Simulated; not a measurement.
**Geometry relaxation, with input and output: Al2Ru**

- system: Al2Ru (3 atoms in the cell)
- method: DFT PBEsol, scalar-relativistic, plane waves, PAW, no spin polarisation

The structure derives from a Materials Project entry. It belongs to a series of runs on one base structure; here: relaxed at 12 GPa. Figures and captions count atoms from 1; the log counts them from 0 in places.

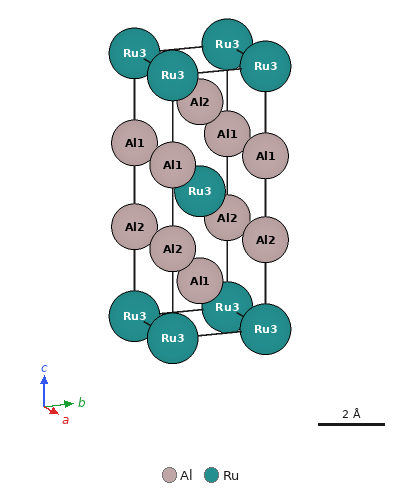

Fig. 1: The input geometry (spheres-only view of the cell 2 times as large as that of the calculation, set on its symmetry axes, seen slightly off an axis; atoms are numbered from 1 in the order of the input). An atom can appear more than once, as a periodic image.

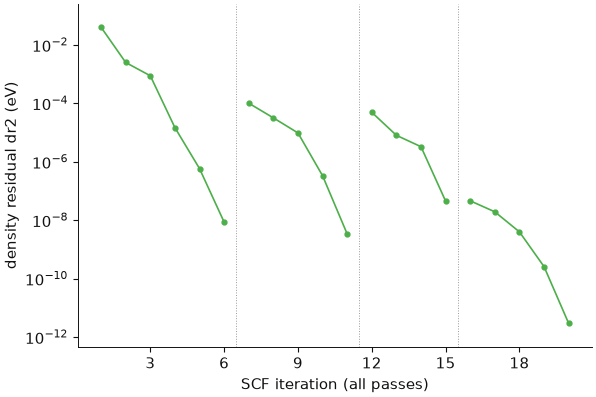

Fig. 2: Convergence of the self-consistent field: density residual dr2 against the SCF iteration. The dotted lines part the SCF passes of the relaxation: geometry steps, rejected trials and re-solves on a re-selected basis. The passes take 6, 5, 4 and 5 iterations.

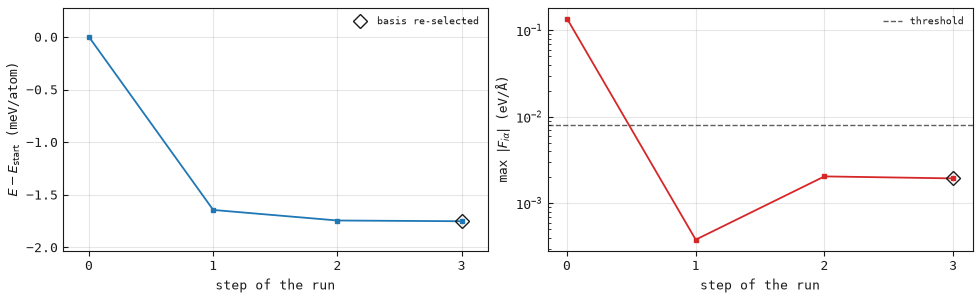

Fig. 3: Progress of the relaxation, step by step (the first geometry is step 0 here and step 1 in the log). After 2 geometry steps the energy has fallen by 1.7 meV per atom. The largest force component goes from 0.14 to 0.0019 eV/Å. Pressure: 12.48 GPa at the start and 11.96 GPa at the end. The largest moves relative to the cell, 0.006 Å, are those of Al1 and Al2. Ru stays in place. A last SCF at the same geometry on a re-selected plane-wave basis shifts the energy by next to nothing (0.0 meV per atom). (Atoms are counted from 1 in the order of the input.)

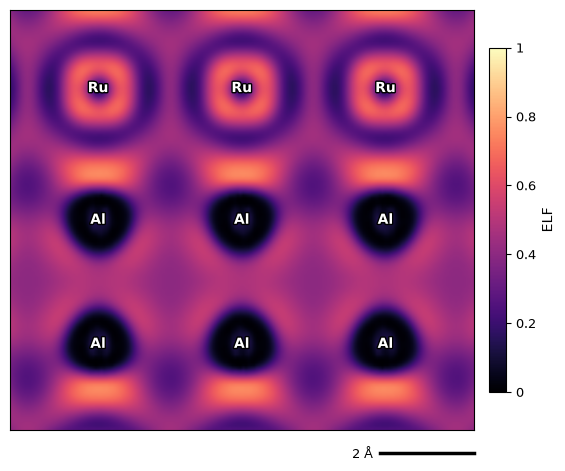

Fig. 4: ELF on the (010) plane of the conventional cell. Atoms in the plane: Al and Ru. Al–Al (2.64 Å): the ELF is about 0.50 at the midpoint; no shared electron pair. Al–Ru (2.80 Å): the ELF is about 0.50 at the midpoint; no localised pair between them. The strong features right at Ru lie inside the PAW spheres (semicore, d or f shells) and say nothing about bonding. The plotted fields are those of the smooth pseudo-waves, so they aren't physical inside the PAW spheres.

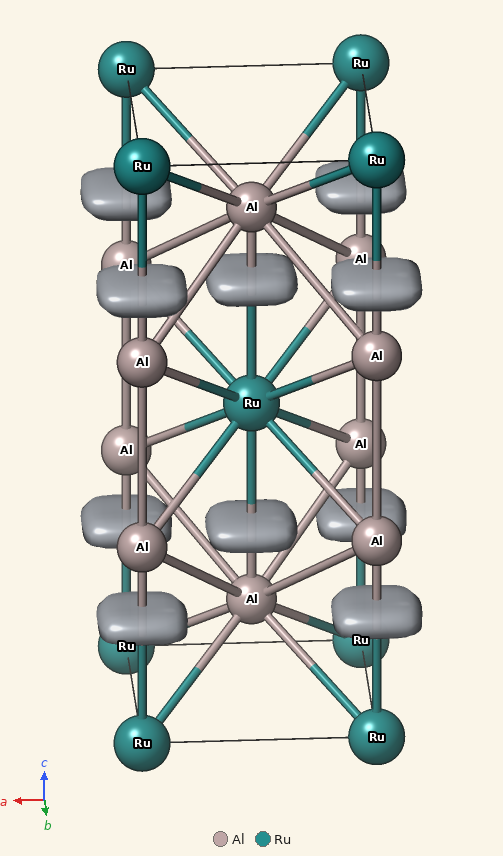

Fig. 5: Isosurface of the electron localisation function at 0.65 (grey), seen at an oblique angle. Core shells and regions of very low density are left out. Sticks mark near contacts. The outline is the cell set on symmetry axes. The ELF exceeds this value in four lobes of the valence shell of Al pointing towards Ru, counted in one cell of 6 atoms.  Values along some short contacts: Al–Ru (2.54 Å): the ELF is about 0.40 at the midpoint; no shared electron pair. Al–Al (2.62 Å): the ELF is about 0.55 at the midpoint; no shared electron pair.

These pictures come from the run below.

Input:
```yaml
crystal:
  lattice:
    - [-1.5300159543, 1.5300159543, 4.125049368]
    - [1.5300159543, -1.5300159543, 4.125049368]
    - [1.5300159543, 1.5300159543, -4.125049368]
  atoms:
    - { symbol: Al, position: [0.6595439481, 0.6595439481, 0.0] }
    - { symbol: Al, position: [0.3404560519, 0.3404560519, 0.0] }
    - { symbol: Ru, position: [0.0, 0.0, 0.0] }
basis:
  ecutwfc: 420
kpoints:
  mp_grid: { grid: [18, 18, 18] }
hamiltonian:
  xc: pbesol
scf:
  occupations: { method: gaussian, width: 0.1 }
output:
  forces: true
  stress: true
  eigenvalues: true
  write_density: true
  write_potential: true
  elf: true
  volumetric_format: npy
relax:
  adjacent_minimum: "off"
  f_tol: 0.008
  max_steps: 50
  cell: { stress_tol: 0.08, p_target: 12.0 }
```

Command:
```bash
dft run input.yaml --threads 1 --pin off --max-ram 2560MiB --backend cpu --events-out ev --progress --plain --runs-dir out
```

Log:
```
Engine: dft, x86_64-unknown-linux-gnu
Pseudopotentials: kind: paw
Pseudopotential: Al, paw, valence charge 3, recommended cutoff 420 eV (normal), Al.paw
Pseudopotential: Ru, paw, valence charge 16, recommended cutoff 420 eV (normal), Ru.paw
Functional definition: PBEsol
  exchange = pbesol_x
  correlation = pbesol_c
Crystal: 3 atoms, lattice volume = 38.626 Å³
Basis set: ecut = 420 eV, 745 PW (Γ), exchange–correlation on 64×64×64 points (8 copies of the dense FFT grid, shifted against one another)
Bands: 15, of which v1, the nominal top of the filled ones, is band 11 counted from 1 (10 counted from 0)
Symmetry: 16 space group operations
Space group: I4/mmm (ITA 139), of the structure as read, at distance tolerance 3.4e-5 Å
k-points: 480 of 5832
Non-local potential: Al, projectors of the file, l = 0: 2, l = 1: 2, l = 2: 1
Non-local potential: Ru, projectors of the file, l = 0: 3, l = 1: 2, l = 2: 2, l = 3: 1
PAW form: soft (Blöchl's): semilocal exchange-correlation on the pseudo side does not see the compensation charge
PAW frozen core: Al, regenerated for the run's functional, and the local potential with it (the file was generated under x = pbe(κ = 0.804, μ = 0.2195149727645171), c = pbe(β = 0.06672455060314922))
PAW frozen core: Ru, regenerated for the run's functional, and the local potential with it (the file was generated under x = pbe(κ = 0.804, μ = 0.2195149727645171), c = pbe(β = 0.06672455060314922))
PAW one-centre angular grid: Al, 110 points (default); XC on 64 Gauss nodes
PAW one-centre angular grid: Ru, 590 points (default); XC on 64 Gauss nodes
Initial density: superposition of atomic densities (neutral atoms: chi_scale 0, normalization atom), corrected by the library's trained network
Initial wavefunctions: pseudopotential atomic-orbital guess
Functional: x = pbesol(κ = 0.804, μ = 0.12345679012345678), c = pbesol(β = 0.046)
SCF iter   1: F=—  HF=-6867.493071 eV  |F-HF|=—  |Δ(HF+E_count)|=         —  Δρ=9.29e-3  dr2=4.01e-2  ethr=1.77e-3  ⟨swp⟩=5.2  Hψ=39425  notcnv=0
preconditioner: auto → Kerker (q_TF=auto, 2.484 Å⁻¹)  [metal: Δε(μ)=0.078 eV  Ē_g=7.734 eV  σ=0.100 eV  W_gap=0.40  n_scr=10 (ndim 8)  ℏωp=22.4 eV  f_vac=0.000  D(μ)=0.11/eV (n_scr^D=0)]
SCF iter   2: F=—  HF=-6867.485547 eV  |F-HF|=—  |Δ(HF+E_count)|=   7.52e-3  Δρ=2.89e-3  dr2=2.50e-3  ethr=1.82e-4  ⟨swp⟩=2.1  Hψ=13264  notcnv=0
SCF iter   3: F=—  HF=-6867.485150 eV  |F-HF|=—  |Δ(HF+E_count)|=   3.97e-4  Δρ=1.63e-3  dr2=8.77e-4  ethr=1.13e-5  ⟨swp⟩=1.6  Hψ=7524  notcnv=0
SCF iter   4: F=—  HF=-6867.484906 eV  |F-HF|=—  |Δ(HF+E_count)|=   2.44e-4  Δρ=2.30e-4  dr2=1.47e-5  ethr=3.99e-6  ⟨swp⟩=2.7  Hψ=11691  notcnv=0
SCF iter   5: F=—  HF=-6867.484902 eV  |F-HF|=—  |Δ(HF+E_count)|=   4.64e-6  Δρ=4.23e-5  dr2=5.82e-7  ethr=6.69e-8  ⟨swp⟩=2.5  Hψ=11907  notcnv=0
SCF iter   6: F=-6867.484902 eV  HF=-6867.484902 eV  |F-HF|=4.64e-9  |Δ(HF+E_count)|=   1.06e-7  Δρ=5.99e-6  dr2=8.57e-9  ethr=4.55e-10  ⟨swp⟩=8.5  Hψ=48965  notcnv=0
SCF 1 converged in 6 iterations: F = -6867.484902 eV  dr2 = 8.57e-9
  greatest PAW one-centre occupation: 0.999 electrons in one spin orbital (limit 2), on the Ru atom at site 2 (counted from 0), in its partial waves of l = 0
relax step   1: F+E_penalty+E_count = -6867.48490160 eV  Δ(F+E_penalty+E_count) = +0.000e0 eV  max|allowed force component| = 1.374e-1 eV/Å  Δτ_max = 0.0000 Å  P = +12.481 GPa  Ω = 38.626 Å³  (6 SCF iters, dr2 threshold 1.00e-7 eV, accepted)
Crystal: 3 atoms, lattice volume = 38.682 Å³
Initial density: handed on by an earlier stage of this run
Initial wavefunctions: those handed on with the density
iter 1 solved again at ethr=4.54e-7 eV; its pass at ethr=3.10e-3 eV (dr2=1.00e-4 eV) is discarded
SCF iter   1: F=—  HF=-6867.489864 eV  |F-HF|=—  |Δ(HF+E_count)|=         —  Δρ=4.37e-4  dr2=1.01e-4  ethr=4.54e-7  ⟨swp⟩=2.0  Hψ=42303  notcnv=0
preconditioner: auto → Kerker (q_TF=auto, 2.483 Å⁻¹)  [metal: Δε(μ)=0.022 eV  Ē_g=7.724 eV  σ=0.100 eV  W_gap=0.12  n_scr=10 (ndim 8)  ℏωp=22.3 eV  f_vac=0.000  D(μ)=0.20/eV (n_scr^D=0)]
SCF iter   2: F=—  HF=-6867.489845 eV  |F-HF|=—  |Δ(HF+E_count)|=   1.93e-5  Δρ=2.34e-4  dr2=3.18e-5  ethr=4.54e-7  ⟨swp⟩=1.0  Hψ=7200  notcnv=0
SCF iter   3: F=—  HF=-6867.489836 eV  |F-HF|=—  |Δ(HF+E_count)|=   9.29e-6  Δρ=1.04e-4  dr2=9.69e-6  ethr=1.44e-7  ⟨swp⟩=2.3  Hψ=10186  notcnv=0
SCF iter   4: F=—  HF=-6867.489834 eV  |F-HF|=—  |Δ(HF+E_count)|=   1.96e-6  Δρ=2.73e-5  dr2=3.32e-7  ethr=4.40e-8  ⟨swp⟩=2.3  Hψ=9691  notcnv=0
SCF iter   5: F=-6867.489834 eV  HF=-6867.489834 eV  |F-HF|=1.25e-9  |Δ(HF+E_count)|=   1.31e-7  Δρ=4.37e-6  dr2=3.37e-9  ethr=1.36e-9  ⟨swp⟩=7.7  Hψ=43211  notcnv=0
SCF 2 converged in 5 iterations: F = -6867.489834 eV  dr2 = 3.37e-9
relax step   2: F+E_penalty+E_count = -6867.48983371 eV  Δ(F+E_penalty+E_count) = -4.932e-3 eV  max|allowed force component| = 3.798e-4 eV/Å  Δτ_max = 0.0053 Å  P = +11.981 GPa  Ω = 38.682 Å³  energy of the carried Pulay correction = -2.038e-5 eV  (5 SCF iters, dr2 threshold 3.00e-7 eV, accepted)
Crystal: 3 atoms, lattice volume = 38.685 Å³
iter 1 solved again at ethr=2.00e-7 eV; its pass at ethr=3.10e-3 eV (dr2=4.40e-5 eV) is discarded
SCF iter   1: F=—  HF=-6867.490149 eV  |F-HF|=—  |Δ(HF+E_count)|=         —  Δρ=2.58e-4  dr2=4.92e-5  ethr=2.00e-7  ⟨swp⟩=2.0  Hψ=41345  notcnv=0
preconditioner: auto → Kerker (q_TF=auto, 2.483 Å⁻¹)  [metal: Δε(μ)=0.024 eV  Ē_g=7.725 eV  σ=0.100 eV  W_gap=0.14  n_scr=10 (ndim 8)  ℏωp=22.3 eV  f_vac=0.000  D(μ)=0.21/eV (n_scr^D=0)]
SCF iter   2: F=—  HF=-6867.490138 eV  |F-HF|=—  |Δ(HF+E_count)|=   1.15e-5  Δρ=1.18e-4  dr2=8.02e-6  ethr=2.00e-7  ⟨swp⟩=2.5  Hψ=9561  notcnv=0
SCF iter   3: F=—  HF=-6867.490136 eV  |F-HF|=—  |Δ(HF+E_count)|=   2.03e-6  Δρ=5.80e-5  dr2=3.27e-6  ethr=3.64e-8  ⟨swp⟩=2.1  Hψ=12226  notcnv=0
SCF iter   4: F=-6867.490135 eV  HF=-6867.490135 eV  |F-HF|=2.92e-8  |Δ(HF+E_count)|=   1.08e-6  Δρ=1.21e-5  dr2=4.50e-8  ethr=1.25e-9  ⟨swp⟩=6.2  Hψ=43196  notcnv=0
SCF 3 converged in 4 iterations: F = -6867.490135 eV  dr2 = 4.50e-8
relax step   3: F+E_penalty+E_count = -6867.49013469 eV  Δ(F+E_penalty+E_count) = -3.010e-4 eV  max|allowed force component| = 2.050e-3 eV/Å  Δτ_max = 0.0006 Å  P = +11.960 GPa  Ω = 38.685 Å³  energy of the carried Pulay correction = -2.148e-5 eV  (4 SCF iters, dr2 threshold 2.74e-7 eV, accepted)
Initial wavefunctions: pseudopotential atomic-orbital guess (no wavefunctions were taken with the density)
iter 1 solved again at ethr=5.96e-8 eV; its pass at ethr=3.10e-3 eV (dr2=1.31e-5 eV) is discarded
SCF iter   1: F=—  HF=-6867.490160 eV  |F-HF|=—  |Δ(HF+E_count)|=         —  Δρ=1.27e-5  dr2=4.59e-8  ethr=5.96e-8  ⟨swp⟩=3.0  Hψ=58037  notcnv=0
preconditioner: auto → Kerker (q_TF=auto, 2.483 Å⁻¹)  [metal: Δε(μ)=0.029 eV  Ē_g=7.726 eV  σ=0.100 eV  W_gap=0.16  n_scr=10 (ndim 8)  ℏωp=22.3 eV  f_vac=0.000  D(μ)=0.21/eV (n_scr^D=0)]
SCF iter   2: F=—  HF=-6867.490156 eV  |F-HF|=—  |Δ(HF+E_count)|=   3.75e-6  Δρ=6.69e-6  dr2=1.93e-8  ethr=2.09e-10  ⟨swp⟩=2.0  Hψ=11735  notcnv=0
SCF iter   3: F=—  HF=-6867.490156 eV  |F-HF|=—  |Δ(HF+E_count)|=   5.11e-9  Δρ=2.75e-6  dr2=3.97e-9  ethr=8.77e-11  ⟨swp⟩=2.5  Hψ=10552  notcnv=0
SCF iter   4: F=—  HF=-6867.490156 eV  |F-HF|=—  |Δ(HF+E_count)|=   1.03e-9  Δρ=6.72e-7  dr2=2.57e-10  ethr=1.81e-11  ⟨swp⟩=2.2  Hψ=10144  notcnv=0
SCF iter   5: F=-6867.490156 eV  HF=-6867.490156 eV  |F-HF|=9.09e-13  |Δ(HF+E_count)|=  8.28e-11  Δρ=9.61e-8  dr2=2.94e-12  ethr=1.00e-12  ⟨swp⟩=5.6  Hψ=30707  notcnv=0
SCF 4 converged in 5 iterations: F = -6867.490156 eV  dr2 = 2.94e-12
relax step   4: F+E_penalty+E_count = -6867.49015580 eV  Δ(F+E_penalty+E_count) = -2.111e-5 eV  max|allowed force component| = 1.943e-3 eV/Å  Δτ_max = 0.0000 Å  P = +11.961 GPa  Ω = 38.685 Å³  stress off target by 5.96e-2 GPa  SCF on the basis re-selected at this cell (its energy is not comparable with the rows above)  (5 SCF iters)
basis re-selected at this cell: Δ(F+E_penalty+E_count) = -2.111e-5 eV, ΔP = +0.000 GPa vs the last step (what re-selecting the basis moved, of the pressure what is left beyond the Pulay correction that the steps carried, after the strain that the cell walked since its last selection, with what the two solves' SCF thresholds leave and, on support functions, any second-order correction that the steps lacked; it is no measure of the basis error at this ecutwfc). This SCF's stress stands 5.96e-2 GPa from its target on what of the cell is left free (relax.cell.stress_tol is 8.00e-2 GPa) and its largest allowed force component is 1.94e-3 eV/Å (relax.f_tol is 8.00e-3 eV/Å): within both
SCF converged after 5 iterations
Free energy (F): -6867.490156 eV
Harris-Foulkes:  -6867.490156 eV  (|F-HF|=9.09e-13)
Internal energy: -6867.489095 eV  (E = F + TS)
E sigma→0 (E₀):  -6867.489625 eV
Entropy (-TS):   -0.001061 eV (-0.354 meV/atom)
Fermi energy:    15.079114 eV
--- Per-component energies (eV) ---
  E_band       = -125.827797
  E_kinetic    = 571.051160
  E_local      = -2086.866754  (includes V_loc(G=0)·N_el)
  E_nonlocal   = 366.724375
  E_hartree    = 778.742139
  E_xc         = -272.936350
  E_vxc        = -303.015797  (∫ρ·V_xc dr)
  E_paw        = -4310.326913  (= ΣΔE_a)
  E_vpaw       = -231.204863  (= ΣTr[D̂ρ^β])
  E_aug_tail   = -0.000193  (compensation charges beyond the density's cutoff)
  E_ewald      = -1914.168133
  E_core_change = 0.291574  (= ΣΔE_core)
  E_smearing   = -0.001061  (= −TS)
  E_closure    = -0.000000  (closes the sum)
  Σ components = -6867.490156   (vs F -6867.490156, Δ=0.00e0)
--- Forces (eV/Å), atoms counted from 1 ---
  atom   1  Al     0.00000000     0.00000000     0.00194311
  atom   2  Al    -0.00000000    -0.00000000    -0.00194311
  atom   3  Ru     0.00000000     0.00000000     0.00000000
  max |Σ_I F_I| component: 3.47e-18 eV/Å
--- Stress (GPa, compression-positive) ---
       11.970988       0.000000      -0.000000
        0.000000      11.970988       0.000000
        0.000000      -0.000000      11.940389
  P = ⅓ Tr σ = 11.9608 GPa (119.608 kbar)
--- Band table (eV; the first three rows and the last of 480) ---
  k-point 0: bands = ["-57.4957", "-27.5429", "-27.5429", "-27.4863", "3.7406", "9.3184", "10.9371", "12.9392", "12.9392", "13.1301", "14.0790", "17.7419", "19.5756", "21.4465", "21.4465"]
  k-point 1: bands = ["-57.4950", "-27.5477", "-27.5473", "-27.4853", "3.8469", "9.4119", "10.9874", "12.4366", "12.7874", "13.7055", "13.9351", "17.7151", "19.2795", "20.9353", "21.2803"]
  k-point 2: bands = ["-57.4930", "-27.5614", "-27.5601", "-27.4823", "4.1617", "9.6806", "11.1392", "11.9521", "12.3827", "13.5248", "14.3809", "17.6585", "18.8020", "19.9974", "20.9537"]
  k-point 479: bands = ["-57.4957", "-27.5430", "-27.5430", "-27.4897", "5.6632", "6.3526", "10.7550", "12.2165", "13.4156", "13.4156", "14.1091", "18.3376", "18.3376", "21.3829", "21.9069"]
--- Relaxed structure (3 steps of the walk, 3 accepted, 1 SCFs on fresh bases) ---
  F+E_penalty+E_count = -6867.49015580 eV   max|allowed force component| = 1.943e-3 eV/Å   (the final SCF, on the basis selected at the relaxed cell)
  cell:  # Å, volume = 38.6846 Å³
    - [-1.5311680001451018, 1.5311680001451018, 4.125079270821995]
    - [1.5311680001451018, -1.5311680001451018, 4.125079270821995]
    - [1.5311680001451018, 1.5311680001451018, -4.125079270821995]
  atoms:
    - { symbol: Al, position: [0.6602578401586147, 0.6602578401586147, 5.027297962610397e-35] }
    - { symbol: Al, position: [0.33974215984138534, 0.33974215984138534, 3.3915609974936346e-35] }
    - { symbol: Ru, position: [1.1389462270561248e-19, 1.1389462270561245e-19, -3.622226302347526e-35] }
```

Trajectory as extended XYZ (Å, eV, eV/Å), 4 frames, from step=1 to step=4:
```
3
Lattice="-1.5300 1.5300 4.1250 1.5300 -1.5300 4.1250 1.5300 1.5300 -4.1250" Properties=species:S:1:pos:R:3:forces:R:3 step=1 energy=-6867.48490 pressure_GPa=12.48
Al    0.0000    0.0000    5.4413    0.0000   0.0000   0.1374
Al    0.0000    0.0000    2.8088    0.0000   0.0000  -0.1374
Ru    0.0000    0.0000    0.0000    0.0000   0.0000   0.0000
3
Lattice="-1.5302 1.5302 4.1302 1.5302 -1.5302 4.1302 1.5302 1.5302 -4.1302" Properties=species:S:1:pos:R:3:forces:R:3 step=2 energy=-6867.48983 pressure_GPa=11.98
Al    0.0000    0.0000    5.4534    0.0000   0.0000  -0.0004
Al    0.0000    0.0000    2.8070    0.0000   0.0000   0.0004
Ru    0.0000    0.0000    0.0000    0.0000   0.0000   0.0000
3
Lattice="-1.5312 1.5312 4.1251 1.5312 -1.5312 4.1251 1.5312 1.5312 -4.1251" Properties=species:S:1:pos:R:3:forces:R:3 step=3 energy=-6867.49014 pressure_GPa=11.96
Al    0.0000    0.0000    5.4472    0.0000   0.0000   0.0021
Al    0.0000    0.0000    2.8029    0.0000   0.0000  -0.0021
Ru    0.0000    0.0000    0.0000    0.0000   0.0000   0.0000
3
Lattice="-1.5312 1.5312 4.1251 1.5312 -1.5312 4.1251 1.5312 1.5312 -4.1251" Properties=species:S:1:pos:R:3:forces:R:3 step=4 energy=-6867.49016 pressure_GPa=11.96
Al    0.0000    0.0000    5.4472    0.0000   0.0000   0.0019
Al    0.0000    0.0000    2.8029    0.0000   0.0000  -0.0019
Ru    0.0000    0.0000    0.0000    0.0000   0.0000   0.0000
```

Results in brief:

```json
{"quantity": "outcome", "value": "converged"}
{"quantity": "space group (tolerance 0.01 Å)", "value": "I4/mmm (139)"}
{"quantity": "electrons treated", "value": "22"}
{"quantity": "free energy", "value": "−6867.4902 eV"}
{"quantity": "Fermi energy", "value": "15.079 eV"}
{"quantity": "gap on the k-point mesh", "value": "none (metallic)"}
{"quantity": "pressure", "value": "11.96 GPa"}
{"quantity": "final volume", "value": "38.68 Å³"}
{"quantity": "largest force (length of the vector) at the end", "value": "0.002 eV/Å"}
{"quantity": "final cell", "value": "a = 4.659 Å, b = 4.659 Å, c = 4.659 Å, α = 141.63°, β = 141.63°, γ = 55.39°"}
{"quantity": "hardware", "value": "1 thread of AMD EPYC (Zen 3), 189 GiB of memory available, shared host"}
{"quantity": "wall time", "value": "2.5 min"}
{"quantity": "peak memory", "value": "0.58 GiB"}
```

Remarks:

The cell was relaxed to the target pressure of the input; what is minimised is then the enthalpy E + pV.
